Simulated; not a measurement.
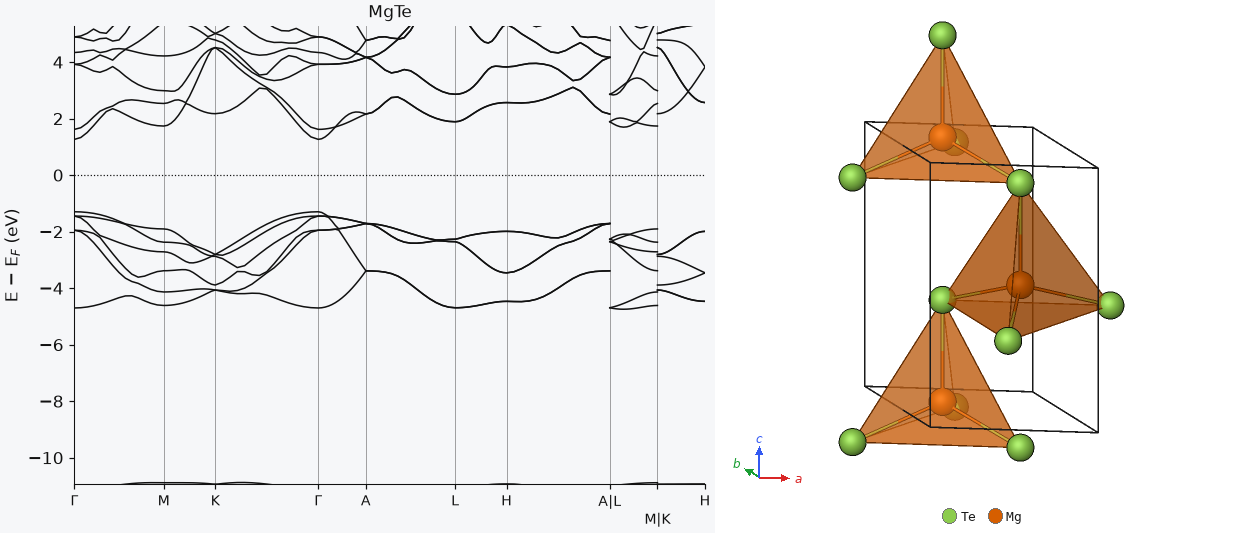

Band structure, beside the structure. Energies are counted from the Fermi level.

Calculation on wurtzite MgTe, space group P6_3mc, 4 atoms in the cell; a = 4.520 Å, c = 7.330 Å (hexagonal axes).

Method: PBE, built-in PAW, no spin polarisation, no spin-orbit coupling, 7×7×4 k mesh, 420 eV cutoff, Fermi-Dirac smearing of 0.05 eV.

Metal, semiconductor or insulator, and what is the gap?

The material is gapped. The gap along this path is 2.56 eV and direct: both edges lie at Γ.

How many bands meet at the valence-band top?

The top valence level at Γ is a single band, not degenerate (spin aside). The next level lies only 0.15 eV lower.

What are the direct gaps at L, M and H?

The direct gaps are 4.16 eV at L, 3.64 eV at M and 4.56 eV at H.

How much do the top valence band and the lowest conduction band disperse along the path?

The top valence band spans 1.5 eV and the lowest conduction band 1.8 eV.

Spin-orbit coupling is left out, which matters for Te. LDA, GGA and most meta-GGA functionals understate gaps.

A run of the PBE band structure behind this (4 atoms in its input) took 24 s of wall time on one thread of Intel Xeon at 2.3 GHz, with a peak memory of 0.56 GiB. The host was shared with other jobs. The program was a development build.
